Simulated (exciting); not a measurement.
# Sn: 7 runs along one coordinate

System: Sn (2 atoms in the cell).
Method: Kohn-Sham DFT of a periodic cell, PBEsol, all-electron LAPW+lo, shipped species files, no spin polarisation (exciting sodium).

The 7 runs differ only in the geometry, by an even scaling of the cell at fixed fractional positions. The structure derives from a Materials Project entry.

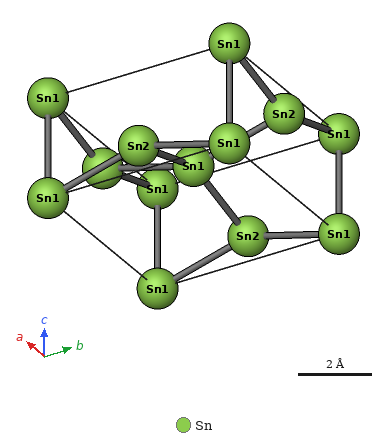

Figure 1. The structure of run 4 (ball-and-stick view of the cell 2 times as large as that of the calculation, set on its symmetry axes, seen at an oblique angle; atoms are numbered from 1 in the order of the input). An atom can appear more than once, as a periodic image.

## Input of run 4
```
<input>
  <title>Sn</title>
  <structure speciespath="./" tshift="false">
    <crystal scale="1">
      <basevect>-5.556060228450 5.556060228450 3.022242749590</basevect>
      <basevect>5.556060228450 -5.556060228450 3.022242749590</basevect>
      <basevect>5.556060228450 5.556060228450 -3.022242749590</basevect>
    </crystal>
    <species speciesfile="Sn.xml" rmt="2.3">
      <atom coord="0.000000000000 0.000000000000 0.000000000000"/>
      <atom coord="0.750000000000 0.250000000000 0.500000000000"/>
    </species>
  </structure>
  <groundstate do="fromscratch" ngridk="9 9 9" rgkmax="9" gmaxvr="14" lmaxapw="10" lmaxmat="10" lmaxvr="8" xctype="GGA_PBE_SOL" stype="Fermi Dirac" swidth="0.00183747" nempty="10" ValenceRelativity="iora*" epsengy="1e-05" epspot="1e-05" maxscl="60" tforce="true" outputlevel="normal"/>
  <properties>
    <chargedensityplot>
      <plot3d>
        <box grid="23 23 23">
          <origin coord="0 0 0"/>
          <point coord="1 0 0"/>
          <point coord="0 1 0"/>
          <point coord="0 0 1"/>
        </box>
      </plot3d>
    </chargedensityplot>
    <elfplot>
      <plot3d>
        <box grid="23 23 23">
          <origin coord="0 0 0"/>
          <point coord="1 0 0"/>
          <point coord="0 1 0"/>
          <point coord="0 0 1"/>
        </box>
      </plot3d>
    </elfplot>
    <exccplot>
      <plot3d>
        <box grid="23 23 23">
          <origin coord="0 0 0"/>
          <point coord="1 0 0"/>
          <point coord="0 1 0"/>
          <point coord="0 0 1"/>
        </box>
      </plot3d>
    </exccplot>
  </properties>
</input>
```

Command:
```bash
OMP_NUM_THREADS=1 exciting_smp
```

Run 5 has the same physical settings and fractional positions; its lattice vectors (Å) are:
```
  -2.959612    2.959612    1.609894
   2.959612   -2.959612    1.609894
   2.959612    2.959612   -1.609894
```

## Results, with one run withheld

```csv
run,volume per atom (Å³),"free energy per atom, from the lowest run given (meV)"
1,25.991,5.01
2,26.544,0.66
3,27.097,0.00
4,27.650,3.09
5,28.203,?
6,28.756,19.52
7,29.309,32.42
```

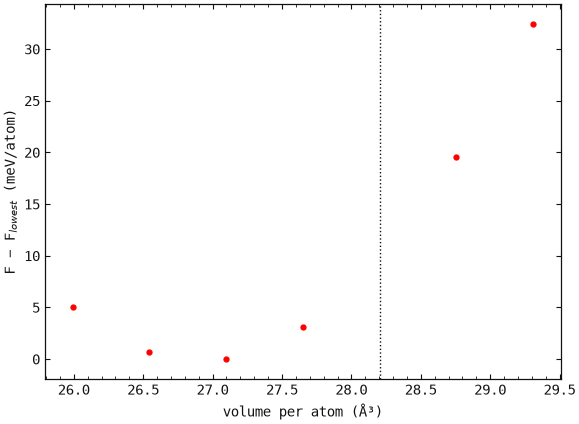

Figure 2. Free energy per atom of the runs given; the dotted line marks run 5.

What should run 5 give?

A cubic polynomial in V^(−2/3) (the Birch–Murnaghan form), fitted to the 6 runs given, misses them by at most 0.05 meV per atom. With x = V^(−2/3) − 0.10972 Å⁻², it reads F = 2.0301 − 2713.7 x + 8.4403e+05 x² − 9.2333e+06 x³ (meV per atom). At run 5 it gives 9.65 meV per atom, and the run itself gives 9.70. The fit has its minimum at 26.905 Å³ per atom, where V d²F/dV² gives 52.4 GPa. Cell shape and fractional positions are held, so this is the stiffness under even scaling; the relaxed bulk modulus wasn't computed.

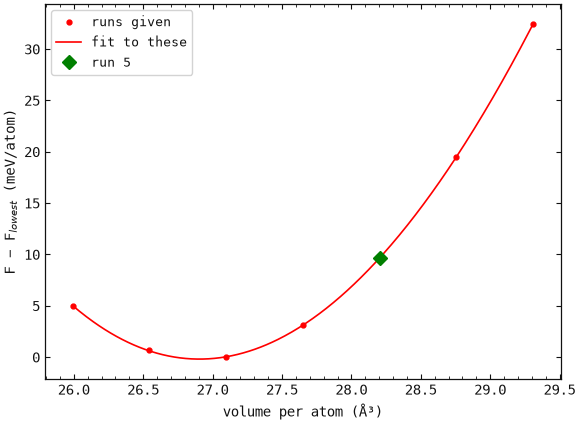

Figure 3. The fit and the withheld run.

## Some lines of the output (run 5)
```
[...]
 DOS at Fermi energy (states/Ha/cell)       :        24.55898931
 Absolute change in total energy   (target) :  0.759297E-04  ( 0.100000E-04)
 Total energy                               :    -12352.69819910
 Fermi energy                               :         0.23548714
 DOS at Fermi energy (states/Ha/cell)       :        24.55899973
 Absolute change in total energy   (target) :  0.290078E-04  ( 0.100000E-04)
 Total energy                               :    -12352.69819362
 DOS at Fermi energy (states/Ha/cell)       :        24.55900160
 Absolute change in total energy   (target) :  0.548145E-05  ( 0.100000E-04)
 Total energy                               :    -12352.69819311
 DOS at Fermi energy (states/Ha/cell)       :        24.55900176
 Absolute change in total energy   (target) :  0.505755E-06  ( 0.100000E-04)
 Total energy                               :    -12352.69819366
 DOS at Fermi energy (states/Ha/cell)       :        24.55900157
```

Wall times with 2 atoms in the input: PBEsol equation of state (6 runs), 3.4 to 4.6 min each; PBEsol single point, 5.6 min. They ran on one thread of Arm Neoverse V2. Each time covers all that its run computed. The hosts were shared with other jobs.
